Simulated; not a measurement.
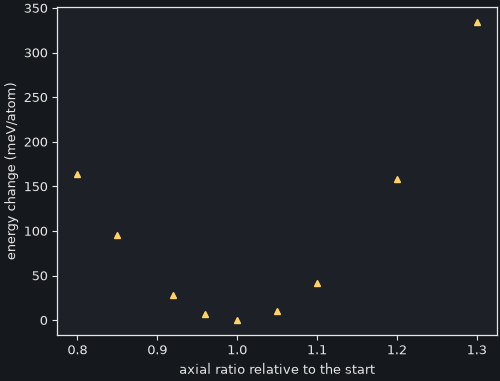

The figure shows the energy change against relative axial ratio.

Calculation: deformation of a crystal at fixed volume, lengths along the axis scaled against those across it, fractional coordinates fixed, by plane-wave density functional theory with PAW datasets, free energies less that of the undisturbed cell, pressure positive in compression; scalar-relativistic. Level: r2SCAN, no spin polarisation.

### For which of these solids was it computed?
A. W, Im-3m (No. 229), 16.3 Å³/atom, path tetragonal
B. P, Pmna (No. 53), 132.5 Å³/atom, path axial
C. SnO₂, R-3m (No. 166), 13.0 Å³/atom, path axial

B, P: energy change from 0 meV/atom to 334 meV/atom. The others give: W, energy change from 0 meV/atom to 1109 meV/atom; SnO₂, energy change from 0 meV/atom to 128 meV/atom.

For P, limits of the calculation: gap closes along the scan on a mesh chosen for the insulator; reference crystal is not relaxed; the atomic fractions, and in a volume scan the shape, are frozen while scaling, which makes layered, chain and framework solids too stiff.

For SnO₂, limits of the calculation: the atomic fractions, and in a volume scan the shape, are frozen while scaling, which makes layered, chain and framework solids too stiff.

For W, limits of the calculation: reference crystal is not relaxed.

Time and hardware: 28 of the runs behind this (r2SCAN single point) took 10 to 44 s of wall time each (median 30 s), on one thread of Arm Neoverse V1 or Arm Neoverse V2. Launch command: `dft run input.yaml --threads 1 --pin off --max-ram 2560MiB --backend cpu --events-out ev --progress --plain --runs-dir out`. The hosts were shared with other jobs. The program was a development build.
